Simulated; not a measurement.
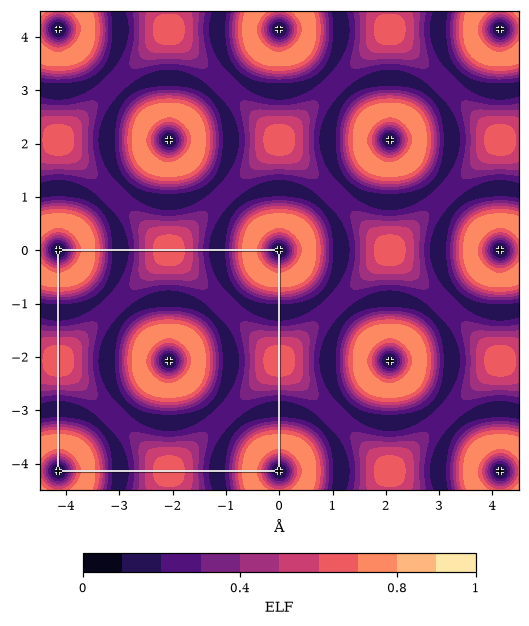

The electron localisation function on a plane through atoms (crosses mark nuclei in the plane).

Theory: Kohn-Sham DFT of a periodic cell, HSE06, built-in PAW.

Candidates:
A. Al, a = 3.16 Å, b = 3.16 Å, c = 3.16 Å, α = 90.00°, β = 90.00°, γ = 90.00°. Space group Im-3m; a cell that goes back to a database of computed crystals (as listed there, or changed since), not necessarily the ambient phase; computed pressure about 5 GPa in this cell.
B. Ti, a = 4.03 Å, b = 4.03 Å, c = 4.03 Å, α = 90.00°, β = 90.00°, γ = 90.00°. Space group Fm-3m; computed pressure about 7 GPa in this cell.
C. Nb, a = 4.14 Å, b = 4.14 Å, c = 4.14 Å, α = 90.00°, β = 90.00°, γ = 90.00°. Space group Fm-3m; computed pressure about 10 GPa in this cell.

Which system is this?

Candidate C: Nb on the (100) plane of the conventional cell, which holds Nb. Nb–Nb (2.93 Å): the ELF is about 0.25 at the midpoint (no localised pair shows between them).

Time and hardware: 3 timed runs behind this (HSE06 single point) took 8 to 16 s of wall time each, on one NVIDIA H100 GPU, with 2 threads of AMD EPYC 7R13 (Zen 3). The hosts were shared, and the program was a development build.
